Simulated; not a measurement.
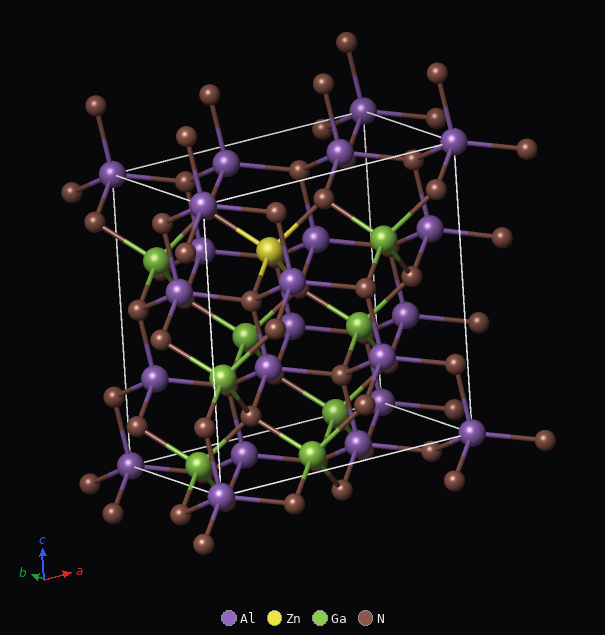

A ball-and-stick rendering, viewed slightly off an axis. The frame is the simulation cell; atoms at its boundary are shown with their periodic copies. Some atoms of the next cells are drawn as well.

Cell parameters: a = 7.53 Å, b = 7.53 Å, c = 7.53 Å, α = 78.44°, β = 78.44°, γ = 78.44°.

Connected in the drawing: Al–N up to 2.41 Å, Ga–N up to 2.47 Å, N–Zn up to 2.51 Å (cut-off distances).

The composition is Al$_{9}$ZnGa$_{8}$N$_{18}$.

**To which lattice type does it belong?**

Rhombohedral (trigonal R) lattice; the crystal system is trigonal.

**What lies around Ga?**

Each Ga has four N in a tetrahedral arrangement at about 1.9 to 2.0 Å.

**In how many dimensions do the bonds extend?**

The bonds build a three-dimensional framework.

The structure was taken from a structure listed in the Materials Project, repeated into a supercell with a point defect put in. The atoms were relaxed in a fixed cell with the program, DFT PBE, scalar-relativistic, plane waves, PAW.

The PBE relaxation behind this (36 atoms in its input) took 67 s of wall time on 4 threads of Intel Xeon 6975P-C (Granite Rapids), with a peak memory of 1.7 GiB. The host was shared with other jobs. The program was a development build.
